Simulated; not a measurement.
Read the following structure.

```xyz
24
Lattice="7.7100 0.0000 0.0000 0.0000 7.7100 0.0000 0.0000 0.0000 7.7100" Properties=species:S:1:pos:R:3 pbc="T T T"
La    3.8550    0.0000    3.8550
La    1.9275    1.9275    1.9275
Ru    0.9637    4.8187    0.9637
Ru    0.9637    6.7463    2.8912
Ru    2.8912    6.7463    0.9637
Ru    2.8912    4.8187    2.8912
La    3.8550    3.8550    0.0000
La    1.9275    5.7825    5.7825
Ru    0.9637    0.9637    4.8187
Ru    0.9637    2.8912    6.7463
Ru    2.8912    2.8912    4.8187
Ru    2.8912    0.9637    6.7463
La    0.0000    0.0000    0.0000
La    5.7825    1.9275    5.7825
Ru    4.8187    4.8187    4.8187
Ru    4.8187    6.7463    6.7463
Ru    6.7463    6.7463    4.8187
Ru    6.7463    4.8187    6.7463
La    0.0000    3.8550    3.8550
La    5.7825    5.7825    1.9275
Ru    4.8187    0.9637    0.9637
Ru    4.8187    2.8912    2.8912
Ru    6.7463    2.8912    0.9637
Ru    6.7463    0.9637    2.8912
```

**What crystal do these data define?**

The material is LaRu2. The symmetry is that of Fd-3m (No. 227), on a face-centred cubic lattice. Prototype: cubic Laves phase (C15, MgCu₂ type). In the cell are 8 La, 16 Ru, which makes 8 formula units. About every La there are twelve Ru and four La (3.20 Å to Ru, 3.34 Å to La). The neighbours of Ru are six La and six Ru (3.20 Å to La, 2.73 Å to Ru). The bonds build a three-dimensional framework.

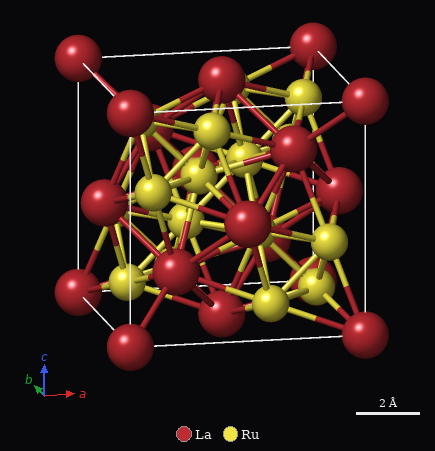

The image is a ball-and-stick drawing of a crystal, viewed slightly off an axis. The box is the conventional unit cell; atoms on or close to its faces, edges and corners are drawn wherever they repeat. Colours: lanthanum red, ruthenium yellow.

Origin of the cell: a structure as deposited in the Crystallography Open Database. Earlier steps of the study may have refined or changed the cell and positions. It went into a calculation with the program.

Time and hardware: the run behind this (6 atoms in its input) took 77 s (wall time) on 2 threads of Intel Xeon Platinum 8259CL (Skylake/Cascade Lake), with a peak memory of 1.2 GiB. Command: `dft run input.yaml --threads 2 --pin off --max-ram 6144MiB --backend cpu --events-out ev --progress --plain --runs-dir out`. The host was shared with other jobs. The program was a development build.
